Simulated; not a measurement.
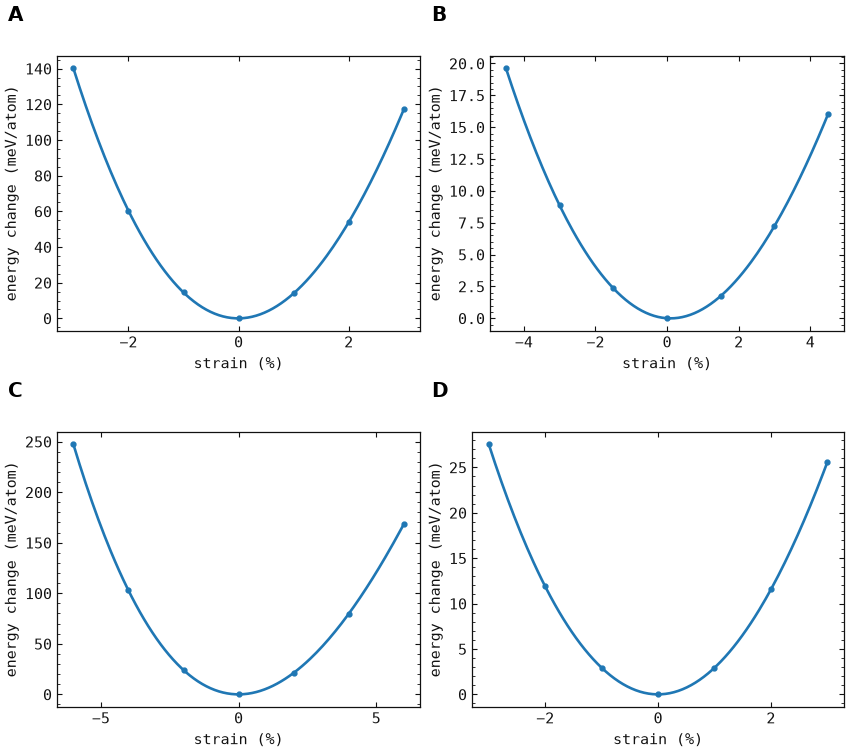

Each panel shows the energy change against strain for one of these solids: Cu, P6_3/mmc (No. 194), 11.3 Å³/atom, strain kind uniaxial c; Ti₂C, R-3m (No. 166), 12.8 Å³/atom, strain kind biaxial ab; TiSi₂, Cmcm (No. 63), 13.9 Å³/atom, strain kind isotropic; W, Im-3m (No. 229), 15.7 Å³/atom, strain kind isotropic.

Computed with an electronic-structure code: energy, stress and cell of a relaxed crystal along a series of strains, atoms and what the cell freedom names relaxed within the symmetry; stress is positive in compression; plane waves with PAW datasets, Γ-centred k mesh; energies extrapolated to zero smearing. Level: PBEsol, no spin polarisation.

Match the panels to the solids.

A is W (energy change from 0 meV/atom to 140 meV/atom); B is Cu (energy change from 0.00 meV/atom to 19.62 meV/atom); C is TiSi₂ (energy change from 0 meV/atom to 247 meV/atom); D is Ti₂C (energy change from 0.00 meV/atom to 27.54 meV/atom).

For Cu, limits of the calculation: given cell holds a small stress on this mesh.

Cost: 28 timed runs behind this (inputs of 2 to 12 atoms) took 3.1 to 93 s of wall time each (median 62 s), on one thread of various AMD EPYC and Intel Xeon processors. The hosts were shared, so the times are rough. The program was a development build.
